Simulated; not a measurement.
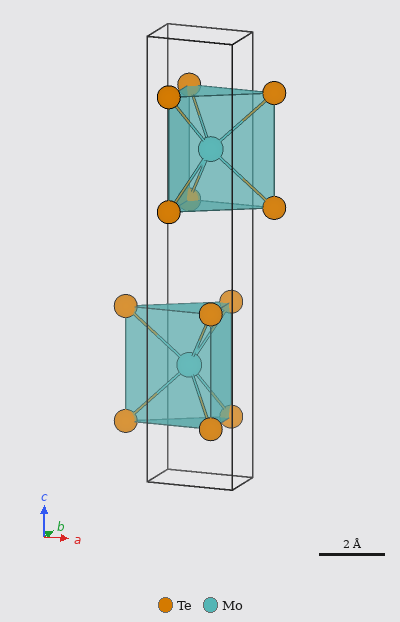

The structure (polyhedral view of the cell of the calculation, seen at an oblique angle; polyhedra are completed across the faces of the cell). An atom can appear more than once, as a periodic image.

**Phonon calculation of MoTe₂ (part 1 of 3)**

- system: MoTe₂ (P6₃/mmc, 6 atoms in the cell)
- method: DFT PBEsol, scalar-relativistic, plane waves, PAW, spin-polarised

The structure derives from an entry of the Crystallography Open Database. It belongs to a series of runs on one base structure; here: phonons by finite displacements.

### Log
```
Engine: dft, aarch64-unknown-linux-gnu
Pseudopotentials: kind: paw
Pseudopotential: Te, paw, valence charge 16, recommended cutoff 420 eV (normal), Te.paw
Pseudopotential: Mo, paw, valence charge 14, recommended cutoff 420 eV (normal), Mo.paw
Functional definition: PBEsol
  exchange = pbesol_x
  correlation = pbesol_c
the saved state is of the input's cell: this run first makes a single point of that cell from it, for its supercell to start from
Crystal: 6 atoms, lattice volume = 148.084 Å³
Basis set: ecut = 420 eV, 2849 PW (Γ), exchange–correlation on 48×48×192 points (8 copies of the dense FFT grid, shifted against one another)
Bands: 56, of which v1, the nominal top of the filled ones, is band 46 counted from 1 (45 counted from 0)
Symmetry: 24 space group operations
Space group: P63/mmc (ITA 194), of the structure as read, at distance tolerance 5.3e-5 Å
Magnetic group: BNS 194.263 (UNI 1493), of the structure as read, at distance tolerance 5.3e-5 Å
k-points: 20 of 128
Non-local potential: Te, projectors of the file, l = 0: 2, l = 1: 2, l = 2: 2, l = 3: 2
Non-local potential: Mo, projectors of the file, l = 0: 3, l = 1: 2, l = 2: 2, l = 3: 1
PAW form: soft (Blöchl's): semilocal exchange-correlation on the pseudo side does not see the compensation charge
PAW frozen core: Te, regenerated for the run's functional, and the local potential with it (the file was generated under x = pbe(κ = 0.804, μ = 0.2195149727645171), c = pbe(β = 0.06672455060314922))
PAW frozen core: Mo, regenerated for the run's functional, and the local potential with it (the file was generated under x = pbe(κ = 0.804, μ = 0.2195149727645171), c = pbe(β = 0.06672455060314922))
PAW one-centre angular grid: Te, 590 points (default); XC on 64 Gauss nodes
PAW one-centre angular grid: Mo, 590 points (default); XC on 64 Gauss nodes
Initial density: read from a saved state, or passed on in memory by an earlier SCF of this step, an earlier step, the calling program or the single point that the run made first
Starting moments: Σ|m| = 0.1 μB on 2 of 6 sites; this step starts from the density that it was given
Initial wavefunctions: pseudopotential atomic-orbital guess
Functional: x = pbesol(κ = 0.804, μ = 0.12345679012345678), c = pbesol(β = 0.046)
SCF 1 converged in 3 iterations: F = -37402.716174 eV  dr2 = 3.61e-8
  greatest PAW one-centre occupation: 0.999 electrons in one spin orbital (limit 2), on the Mo atom at site 5 (counted from 0), in its partial waves of l = 0
Crystal: 24 atoms, lattice volume = 592.334 Å³
Basis set: ecut = 420 eV, 11525 PW (Γ), exchange–correlation on 96×96×192 points (8 copies of the dense FFT grid, shifted against one another)
Bands: 224, of which v1, the nominal top of the filled ones, is band 184 counted from 1 (183 counted from 0)
Symmetry: 96 space group operations
k-points: 8 of 32
Initial density: handed on by an earlier stage of this run
Initial wavefunctions: those handed on with the density
SCF iter   1: F=—  HF=-149610.864694 eV  |F-HF|=—  |Δ(HF+E_count)|=         —  Δρ=1.25e-8 (↑1.25e-8 ↓1.25e-8)  dr2=4.36e-12  dr2_m=0.00e0  M=0.000 μB ∫|m|=0.000 μB  β_m=0.30  ethr=1.00e-12  ⟨swp⟩=3.0  Hψ=4459  notcnv=0
preconditioner: auto → Resta (q_TF=auto, 2.520 Å⁻¹)  ε∞=7.0  [insulator: Δε(μ)=0.819 eV  Ē_g=7.504 eV  σ=0.050 eV  W_gap=1.00  n_scr=160 (ndim 8)  ℏωp=18.3 eV  f_vac=0.015  D(μ)=0.00/eV (n_scr^D=0)  ε∞_Penn≈7.0]
spin=Collinear: Resta preconditioning applied to the charge; magnetization (m = ρ↑ − ρ↓) channel mixes plain (no charge-response kernel on spin).
SCF iter   2: F=-149610.864694 eV  HF=-149610.864694 eV  |F-HF|=1.16e-10  |Δ(HF+E_count)|=    0.00e0  Δρ=9.62e-9 (↑9.62e-9 ↓9.62e-9)  dr2=2.69e-12  dr2_m=0.00e0  M=0.000 μB ∫|m|=0.000 μB  ethr=1.00e-12  ⟨swp⟩=2.0  Hψ=3230  notcnv=0
SCF 2 converged in 2 iterations: F = -149610.864694 eV  dr2 = 2.69e-12
  greatest PAW one-centre occupation: 0.999 electrons in one spin orbital (limit 2), on the Mo atom at site 23 (counted from 0), in its partial waves of l = 0
Symmetry: 1 space group operations
k-points: 20 of 32 (time reversal used)
iter 1 solved again at ethr=1.42e-8 eV; its pass at ethr=3.10e-3 eV (dr2=5.24e-5 eV) is discarded
SCF iter   1: F=—  HF=-149610.864070 eV  |F-HF|=—  |Δ(HF+E_count)|=         —  Δρ=2.79e-5 (↑2.79e-5 ↓2.79e-5)  dr2=1.57e-5  dr2_m=0.00e0  M=0.000 μB ∫|m|=0.000 μB  β_m=0.30  ethr=1.42e-8  ⟨swp⟩=3.0  Hψ=17395  notcnv=0  defer=81
preconditioner: auto → Resta (q_TF=auto, 2.520 Å⁻¹)  ε∞=7.0  [insulator: Δε(μ)=0.818 eV  Ē_g=7.504 eV  σ=0.050 eV  W_gap=1.00  n_scr=160 (ndim 8)  ℏωp=18.3 eV  f_vac=0.015  D(μ)=0.00/eV (n_scr^D=0)  ε∞_Penn≈7.0]
spin=Collinear: Resta preconditioning applied to the charge; magnetization (m = ρ↑ − ρ↓) channel mixes plain (no charge-response kernel on spin).
SCF iter   2: F=—  HF=-149610.864644 eV  |F-HF|=—  |Δ(HF+E_count)|=   5.75e-4  Δρ=2.07e-5 (↑2.07e-5 ↓2.07e-5)  dr2=7.87e-6  dr2_m=0.00e0  M=0.000 μB ∫|m|=0.000 μB  β_m=0.65  ethr=4.27e-9  ⟨swp⟩=1.1  Hψ=3853  notcnv=0  defer=81
SCF iter   3: F=—  HF=-149610.864642 eV  |F-HF|=—  |Δ(HF+E_count)|=   2.04e-6  Δρ=4.55e-6 (↑4.55e-6 ↓4.55e-6)  dr2=1.25e-6  dr2_m=0.00e0  M=0.000 μB ∫|m|=0.000 μB  β_m=0.62  ethr=2.14e-9  ⟨swp⟩=2.0  Hψ=6156  notcnv=0  defer=81
SCF iter   4: F=—  HF=-149610.864642 eV  |F-HF|=—  |Δ(HF+E_count)|=   5.11e-8  Δρ=3.39e-6 (↑3.39e-6 ↓3.39e-6)  dr2=7.02e-7  dr2_m=0.00e0  M=0.000 μB ∫|m|=0.000 μB  β_m=0.52  ethr=3.41e-10  ⟨swp⟩=2.0  Hψ=4925  notcnv=0  defer=81
SCF iter   5: F=—  HF=-149610.864642 eV  |F-HF|=—  |Δ(HF+E_count)|=   5.61e-8  Δρ=8.47e-7 (↑8.47e-7 ↓8.47e-7)  dr2=2.25e-8  dr2_m=0.00e0  M=0.000 μB ∫|m|=0.000 μB  β_m=0.64  ethr=1.91e-10  ⟨swp⟩=2.0  Hψ=4618  notcnv=0  defer=81
SCF iter   6: F=—  HF=-149610.864642 eV  |F-HF|=—  |Δ(HF+E_count)|=   1.25e-9  Δρ=3.15e-7 (↑3.15e-7 ↓3.15e-7)  dr2=3.44e-9  dr2_m=0.00e0  M=0.000 μB ∫|m|=0.000 μB  β_m=0.73  ethr=6.11e-12  ⟨swp⟩=2.0  Hψ=5000  notcnv=0  defer=81
SCF iter   7: F=—  HF=-149610.864642 eV  |F-HF|=—  |Δ(HF+E_count)|=  2.62e-10  Δρ=2.49e-7 (↑2.49e-7 ↓2.49e-7)  dr2=4.06e-9  dr2_m=0.00e0  M=0.000 μB ∫|m|=0.000 μB  β_m=0.61  ethr=1.00e-12  ⟨swp⟩=2.0  Hψ=5056  notcnv=0  defer=81
SCF iter   8: F=—  HF=-149610.864642 eV  |F-HF|=—  |Δ(HF+E_count)|=  2.91e-10  Δρ=9.66e-8 (↑9.66e-8 ↓9.66e-8)  dr2=5.40e-10  dr2_m=0.00e0  M=0.000 μB ∫|m|=0.000 μB  β_m=0.59  ethr=1.00e-12  ⟨swp⟩=2.0  Hψ=4846  notcnv=0  defer=81
SCF iter   9: F=—  HF=-149610.864642 eV  |F-HF|=—  |Δ(HF+E_count)|=  5.82e-11  Δρ=4.66e-8 (↑4.66e-8 ↓4.66e-8)  dr2=1.24e-10  dr2_m=0.00e0  M=0.000 μB ∫|m|=0.000 μB  β_m=0.58  ethr=1.00e-12  ⟨swp⟩=1.8  Hψ=4060  notcnv=0  defer=81
SCF iter  10: F=—  HF=-149610.864642 eV  |F-HF|=—  |Δ(HF+E_count)|=  5.82e-11  Δρ=1.62e-8 (↑1.62e-8 ↓1.62e-8)  dr2=1.07e-11  dr2_m=0.00e0  M=0.000 μB ∫|m|=0.000 μB  β_m=0.78  ethr=1.00e-12  ⟨swp⟩=1.0  Hψ=3845  notcnv=0  defer=81
SCF iter  11: F=-149610.864642 eV  HF=-149610.864642 eV  |F-HF|=2.91e-11  |Δ(HF+E_count)|=  2.91e-11  Δρ=7.40e-9 (↑7.40e-9 ↓7.40e-9)  dr2=3.49e-12  dr2_m=0.00e0  M=0.000 μB ∫|m|=0.000 μB  ethr=1.00e-12  ⟨swp⟩=5.0  Hψ=13697  notcnv=0
SCF 3 converged in 11 iterations: F = -149610.864642 eV  dr2 = 3.49e-12
  greatest PAW one-centre occupation: 0.999 electrons in one spin orbital (limit 2), on the Mo atom at site 22 (counted from 0), in its partial waves of l = 0
Symmetry: 2 space group operations
k-points: 14 of 32 (time reversal used)
iter 1 solved again at ethr=3.43e-9 eV; its pass at ethr=3.10e-3 eV (dr2=1.26e-5 eV) is discarded
SCF iter   1: F=—  HF=-149610.864666 eV  |F-HF|=—  |Δ(HF+E_count)|=         —  Δρ=1.87e-5 (↑1.87e-5 ↓1.87e-5)  dr2=1.33e-5  dr2_m=0.00e0  M=0.000 μB ∫|m|=0.000 μB  β_m=0.30  ethr=3.43e-9  ⟨swp⟩=3.1  Hψ=13623  notcnv=0  defer=20
spin=Collinear: Resta preconditioning applied to the charge; magnetization (m = ρ↑ − ρ↓) channel mixes plain (no charge-response kernel on spin).
SCF iter   2: F=—  HF=-149610.864665 eV  |F-HF|=—  |Δ(HF+E_count)|=   1.16e-6  Δρ=1.16e-5 (↑1.16e-5 ↓1.16e-5)  dr2=2.84e-6  dr2_m=0.00e0  M=0.000 μB ∫|m|=0.000 μB  β_m=0.32  ethr=3.43e-9  ⟨swp⟩=2.0  Hψ=3338  notcnv=0  defer=20
SCF iter   3: F=—  HF=-149610.864665 eV  |F-HF|=—  |Δ(HF+E_count)|=   2.77e-7  Δρ=8.06e-6 (↑8.06e-6 ↓8.06e-6)  dr2=1.22e-6  dr2_m=0.00e0  M=0.000 μB ∫|m|=0.000 μB  β_m=0.47  ethr=7.71e-10  ⟨swp⟩=2.0  Hψ=3207  notcnv=0  defer=20
SCF iter   4: F=—  HF=-149610.864665 eV  |F-HF|=—  |Δ(HF+E_count)|=   2.05e-7  Δρ=1.80e-6 (↑1.80e-6 ↓1.80e-6)  dr2=1.36e-7  dr2_m=0.00e0  M=0.000 μB ∫|m|=0.000 μB  β_m=0.44  ethr=3.31e-10  ⟨swp⟩=2.0  Hψ=5212  notcnv=0  defer=20
SCF iter   5: F=—  HF=-149610.864665 eV  |F-HF|=—  |Δ(HF+E_count)|=   1.19e-8  Δρ=7.92e-7 (↑7.92e-7 ↓7.92e-7)  dr2=1.37e-8  dr2_m=0.00e0  M=0.000 μB ∫|m|=0.000 μB  β_m=0.61  ethr=3.69e-11  ⟨swp⟩=2.0  Hψ=3402  notcnv=0  defer=20
SCF iter   6: F=—  HF=-149610.864665 eV  |F-HF|=—  |Δ(HF+E_count)|=  4.07e-10  Δρ=4.88e-7 (↑4.88e-7 ↓4.88e-7)  dr2=1.45e-8  dr2_m=0.00e0  M=0.000 μB ∫|m|=0.000 μB  β_m=0.53  ethr=3.72e-12  ⟨swp⟩=2.0  Hψ=5208  notcnv=0  defer=20
SCF iter   7: F=—  HF=-149610.864665 eV  |F-HF|=—  |Δ(HF+E_count)|=  8.73e-10  Δρ=1.83e-7 (↑1.83e-7 ↓1.83e-7)  dr2=1.58e-9  dr2_m=0.00e0  M=0.000 μB ∫|m|=0.000 μB  β_m=0.56  ethr=3.72e-12  ⟨swp⟩=2.0  Hψ=3381  notcnv=0  defer=20
SCF iter   8: F=—  HF=-149610.864665 eV  |F-HF|=—  |Δ(HF+E_count)|=  5.82e-11  Δρ=7.83e-8 (↑7.83e-8 ↓7.83e-8)  dr2=2.54e-10  dr2_m=0.00e0  M=0.000 μB ∫|m|=0.000 μB  β_m=0.66  ethr=1.00e-12  ⟨swp⟩=2.0  Hψ=3122  notcnv=0  defer=20
SCF iter   9: F=—  HF=-149610.864665 eV  |F-HF|=—  |Δ(HF+E_count)|=  2.91e-11  Δρ=3.77e-8 (↑3.77e-8 ↓3.77e-8)  dr2=7.86e-11  dr2_m=0.00e0  M=0.000 μB ∫|m|=0.000 μB  β_m=0.65  ethr=1.00e-12  ⟨swp⟩=1.0  Hψ=2692  notcnv=0  defer=20
SCF iter  10: F=—  HF=-149610.864665 eV  |F-HF|=—  |Δ(HF+E_count)|=  2.91e-11  Δρ=1.67e-8 (↑1.67e-8 ↓1.67e-8)  dr2=2.08e-11  dr2_m=0.00e0  M=0.000 μB ∫|m|=0.000 μB  β_m=0.62  ethr=1.00e-12  ⟨swp⟩=1.0  Hψ=2692  notcnv=0  defer=20
SCF iter  11: F=-149610.864665 eV  HF=-149610.864665 eV  |F-HF|=5.82e-11  |Δ(HF+E_count)|=  5.82e-11  Δρ=7.52e-9 (↑7.52e-9 ↓7.52e-9)  dr2=2.11e-12  dr2_m=0.00e0  M=0.000 μB ∫|m|=0.000 μB  ethr=1.00e-12  ⟨swp⟩=5.0  Hψ=9751  notcnv=0
SCF 4 converged in 11 iterations: F = -149610.864665 eV  dr2 = 2.11e-12
  greatest PAW one-centre occupation: 0.999 electrons in one spin orbital (limit 2), on the Mo atom at site 11 (counted from 0), in its partial waves of l = 0
iter 1 solved again at ethr=1.00e-12 eV; its pass at ethr=3.10e-3 eV (dr2=6.16e-10 eV) is discarded
SCF iter   1: F=—  HF=-149610.864662 eV  |F-HF|=—  |Δ(HF+E_count)|=         —  Δρ=1.41e-7 (↑1.41e-7 ↓1.41e-7)  dr2=4.13e-10  dr2_m=0.00e0  M=0.000 μB ∫|m|=0.000 μB  β_m=0.30  ethr=1.00e-12  ⟨swp⟩=3.0  Hψ=12437  notcnv=0  defer=2
preconditioner: auto → Resta (q_TF=auto, 2.520 Å⁻¹)  ε∞=7.0  [insulator: Δε(μ)=0.818 eV  Ē_g=7.503 eV  σ=0.050 eV  W_gap=1.00  n_scr=160 (ndim 8)  ℏωp=18.3 eV  f_vac=0.015  D(μ)=0.00/eV (n_scr^D=0)  ε∞_Penn≈7.0]
spin=Collinear: Resta preconditioning applied to the charge; magnetization (m = ρ↑ − ρ↓) channel mixes plain (no charge-response kernel on spin).
SCF iter   2: F=—  HF=-149610.864662 eV  |F-HF|=—  |Δ(HF+E_count)|=    0.00e0  Δρ=9.19e-8 (↑9.19e-8 ↓9.19e-8)  dr2=8.69e-11  dr2_m=0.00e0  M=0.000 μB ∫|m|=0.000 μB  β_m=0.33  ethr=1.00e-12  ⟨swp⟩=1.6  Hψ=2765  notcnv=0  defer=2
SCF iter   3: F=—  HF=-149610.864662 eV  |F-HF|=—  |Δ(HF+E_count)|=    0.00e0  Δρ=6.43e-8 (↑6.43e-8 ↓6.43e-8)  dr2=3.48e-11  dr2_m=0.00e0  M=0.000 μB ∫|m|=0.000 μB  β_m=0.58  ethr=1.00e-12  ⟨swp⟩=1.0  Hψ=2692  notcnv=0  defer=2
SCF iter   4: F=—  HF=-149610.864662 eV  |F-HF|=—  |Δ(HF+E_count)|=  2.91e-11  Δρ=1.88e-8 (↑1.88e-8 ↓1.88e-8)  dr2=1.54e-11  dr2_m=0.00e0  M=0.000 μB ∫|m|=0.000 μB  β_m=0.49  ethr=1.00e-12  ⟨swp⟩=1.0  Hψ=2692  notcnv=0  defer=2
SCF iter   5: F=-149610.864662 eV  HF=-149610.864662 eV  |F-HF|=2.91e-11  |Δ(HF+E_count)|=  5.82e-11  Δρ=5.71e-9 (↑5.71e-9 ↓5.71e-9)  dr2=1.17e-12  dr2_m=0.00e0  M=0.000 μB ∫|m|=0.000 μB  ethr=1.00e-12  ⟨swp⟩=3.9  Hψ=9986  notcnv=0
SCF 5 converged in 5 iterations: F = -149610.864662 eV  dr2 = 1.17e-12
  greatest PAW one-centre occupation: 0.999 electrons in one spin orbital (limit 2), on the Mo atom at site 4 (counted from 0), in its partial waves of l = 0
SCF converged after 2 iterations
Magnetization: 0.0000 μB (184.0000 up, 184.0000 down)
Absolute magnetization: 0.0000 μB (∫|ρ↑−ρ↓|)
Spin contamination: 0.0000 ħ² per cell (⟨S²⟩ above its minimum at these occupations)
Per-site moments (μB) at R_I (Å): [(0.0, 1.116688609633167), (0.0, 1.1166886096331665), (0.0, 1.116688609633167), (0.0, 1.1166886096331665), (0.0, 1.1166886096331665), (0.0, 1.116688609633167), (0.0, 1.116688609633167), (0.0, 1.1166886096331665), (0.0, 1.116688609633167), (0.0, 1.1166886096331665), (0.0, 1.1166886096331665), (0.0, 1.116688609633167), (0.0, 1.116688609633167), (0.0, 1.1166886096331665), (0.0, 1.116688609633167), (0.0, 1.1166886096331665), (0.0, 1.1166886096331665), (0.0, 1.116688609633167), (0.0, 1.116688609633167), (0.0, 1.1166886096331665), (0.0, 1.116688609633167), (0.0, 1.1166886096331665), (0.0, 1.1166886096331665), (0.0, 1.116688609633167)]
Free energy (F): -149610.864694 eV
Harris-Foulkes:  -149610.864694 eV  (|F-HF|=1.16e-10)
Internal energy: -149610.864694 eV  (E = F + TS)
E sigma→0 (E₀):  -149610.864694 eV
Fermi energy:    12.888790 eV
--- Per-component energies (eV) ---
  E_band       = -4546.161896
  E_kinetic    = 6447.885280
  E_local      = -29516.691788  (includes V_loc(G=0)·N_el)
  E_nonlocal   = -3756.733879
  E_hartree    = 16522.723163
  E_xc         = -3444.104996
  E_vxc        = -3509.248754  (∫ρ·V_xc dr)
  E_paw        = -98514.745930  (= ΣΔE_a)
  E_vpaw       = -7256.816508  (= ΣTr[D̂ρ^β])
  E_aug_tail   = -0.002507  (compensation charges beyond the density's cutoff)
  E_ewald      = -37356.865473
  E_core_change = 7.671438  (= ΣΔE_core)
  E_smearing   = -0.000000  (= −TS)
  E_closure    = -0.000000  (closes the sum)
  Σ components = -149610.864694   (vs F -149610.864694, Δ=0.00e0)
--- Forces (eV/Å), atoms counted from 1 ---
  atom   1  Te    -0.00000000    -0.00000000     0.00090948
  atom   2  Te     0.00000000     0.00000000     0.00090948
  atom   3  Te     0.00000000    -0.00000000    -0.00090948
  atom   4  Te    -0.00000000     0.00000000    -0.00090948
  atom   5  Mo     0.00000000    -0.00000000    -0.00000000
  atom   6  Mo     0.00000000     0.00000000     0.00000000
  atom   7  Te    -0.00000000    -0.00000000     0.00090948
  atom   8  Te    -0.00000000     0.00000000     0.00090948
  atom   9  Te    -0.00000000    -0.00000000    -0.00090948
  atom  10  Te    -0.00000000     0.00000000    -0.00090948
  atom  11  Mo    -0.00000000    -0.00000000    -0.00000000
  atom  12  Mo    -0.00000000     0.00000000     0.00000000
  atom  13  Te    -0.00000000    -0.00000000     0.00090948
  atom  14  Te    -0.00000000     0.00000000     0.00090948
  atom  15  Te     0.00000000    -0.00000000    -0.00090948
  atom  16  Te    -0.00000000     0.00000000    -0.00090948
  atom  17  Mo     0.00000000    -0.00000000    -0.00000000
  atom  18  Mo     0.00000000     0.00000000     0.00000000
  atom  19  Te    -0.00000000    -0.00000000     0.00090948
  atom  20  Te     0.00000000     0.00000000     0.00090948
  atom  21  Te    -0.00000000    -0.00000000    -0.00090948
  atom  22  Te    -0.00000000     0.00000000    -0.00090948
  atom  23  Mo    -0.00000000    -0.00000000    -0.00000000
  atom  24  Mo    -0.00000000     0.00000000     0.00000000
  max |Σ_I F_I| component: 1.06e-17 eV/Å
--- Band table (eV; the first three rows and the last of 16) ---
```

Cost: the PBEsol phonon run behind this took 2.6 min of wall time on 4 threads of Arm Neoverse V2, with a peak memory of 4.9 GiB. Command: `dft run input.yaml --threads 4 --pin off --max-ram 7168MiB --backend cpu --events-out ev --progress --plain --runs-dir out`. The host was shared, and the program was a development build.
